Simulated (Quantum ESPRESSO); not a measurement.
System: Ir (space group Fm-3m).

Method: plane-wave DFT, no spin polarisation; energies at scaled volumes of the given cell, shape and fractions fixed, counted from the fit's minimum, third-order Birch-Murnaghan fit (Quantum ESPRESSO 7.5). All runs: no spin polarisation.

```
       setting        value
   occupations  Fermi–Dirac
smearing width      0.05 eV
```

Settings that differ: LDA: density cutoff 4900 eV, wave cutoff 612 eV, k mesh 12×12×12, potentials GBRV-1.5-LDA; PBEsol: density cutoff 4900 eV, wave cutoff 612 eV, k mesh 12×12×12, potentials GBRV-1.5-PBEsol; r2SCAN: density cutoff 3700 eV, wave cutoff 925 eV, k mesh 9×9×9, potentials SG15-PBE-1.2.

Describe the result: the energy against volume, with one curve for each functional. The cases: LDA; PBEsol; r2SCAN.

The fitted equilibrium volumes, smallest first, are LDA 13.840, PBEsol 14.038, r2SCAN 14.160 Å³/atom. The fitted bulk moduli, smallest first, are r2SCAN 385.3, PBEsol 387.4, LDA 406.2 GPa.

LDA:
| volume (Å³/atom) | energy (meV/atom) |
| --- | --- |
| 13.22 | 39.25 |
| 13.50 | 11.38 |
| 13.78 | 0.36 |
| 14.06 | 4.23 |
| 14.34 | 21.32 |
| 14.62 | 50.02 |
| 14.90 | 89.01 |

PBEsol:
| volume (Å³/atom) | energy (meV/atom) |
| --- | --- |
| 13.22 | 65.91 |
| 13.50 | 27.38 |
| 13.78 | 6.08 |
| 14.06 | 0.03 |
| 14.34 | 7.51 |
| 14.62 | 26.96 |
| 14.90 | 56.99 |

r2SCAN:
| volume (Å³/atom) | energy (meV/atom) |
| --- | --- |
| 13.22 | 86.98 |
| 13.50 | 41.13 |
| 13.78 | 13.10 |
| 14.06 | 0.87 |
| 14.34 | 2.69 |
| 14.62 | 16.96 |
| 14.90 | 42.26 |

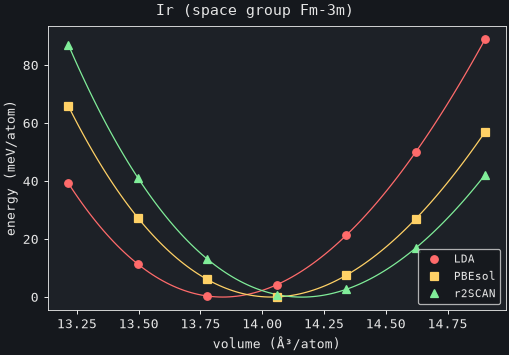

Note: coarse mesh (r2SCAN); potentials made for another functional (r2SCAN).

Wall-clock times: LDA single point (7 runs), 4.7 to 4.9 s each; PBEsol single point (7 runs), 4.8 to 5 s each; LDA equation of state, 34 s; PBEsol equation of state, 34 s; r2SCAN single point (7 runs), 87 to 97 s each; r2SCAN equation of state, 11 min. They ran on 2 MPI ranks of Arm Neoverse V1. Launch command: `OMP_NUM_THREADS=1 mpirun -n 2 pw.x -nk 2 -in pw.in > pw.out`. This isn't a like-for-like benchmark. The hosts were shared with other jobs.
